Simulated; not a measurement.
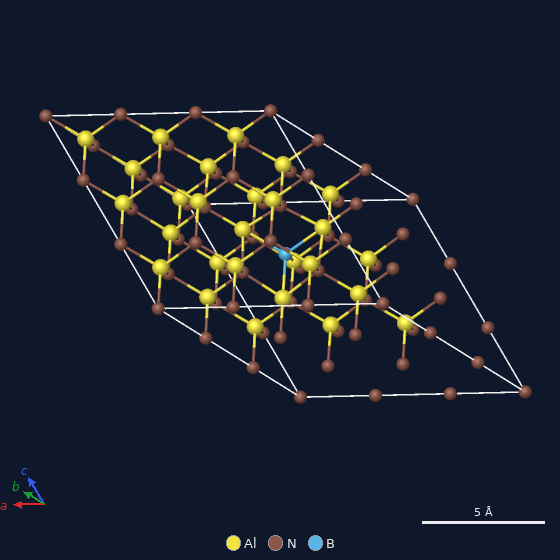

A ball-and-stick rendering, viewed from a general direction. Lines trace the edges of the supercell. The host is AlN, in a cell of 54 sites, and the cell carries a charge of +1.

What kind of defect was put in?

An interstitial boron atom. It is bonded to four Al in a tetrahedral arrangement at about 2.0 Å.

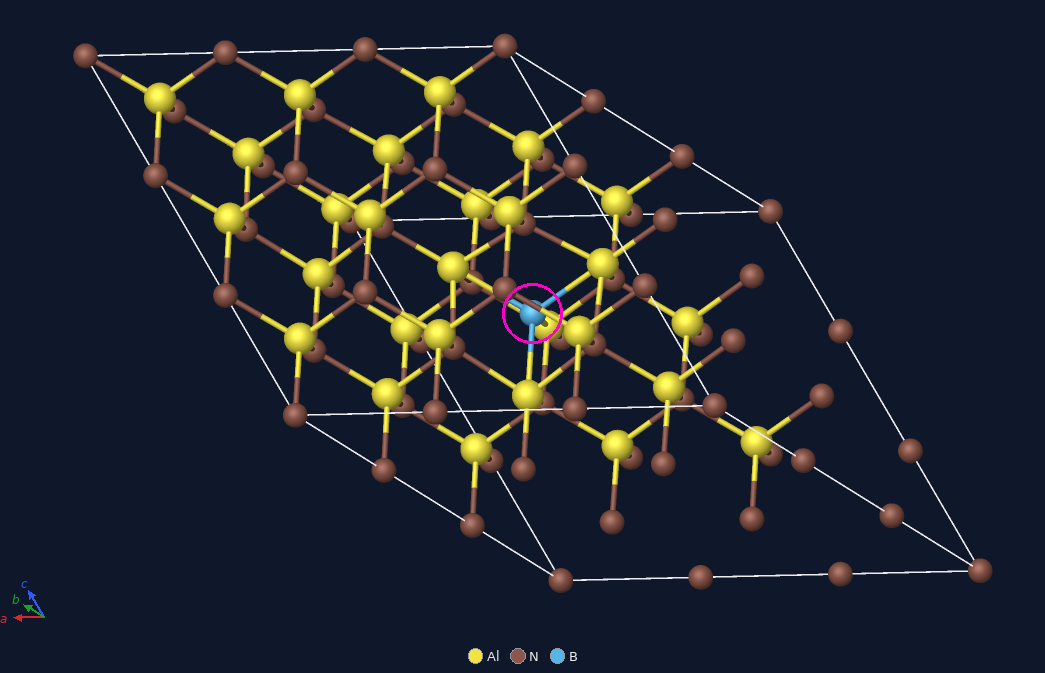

The same cell with a ring at the defect's site.

The atoms were relaxed in the host's cell with the program, DFT PBE, scalar-relativistic, plane waves, PAW.

The PBE relaxation behind this (55 atoms in its input) took 19 s (wall time) on 4 threads of Arm Neoverse N1, with a peak memory of 0.67 GiB. The machine was shared with other jobs. The program was a development build.
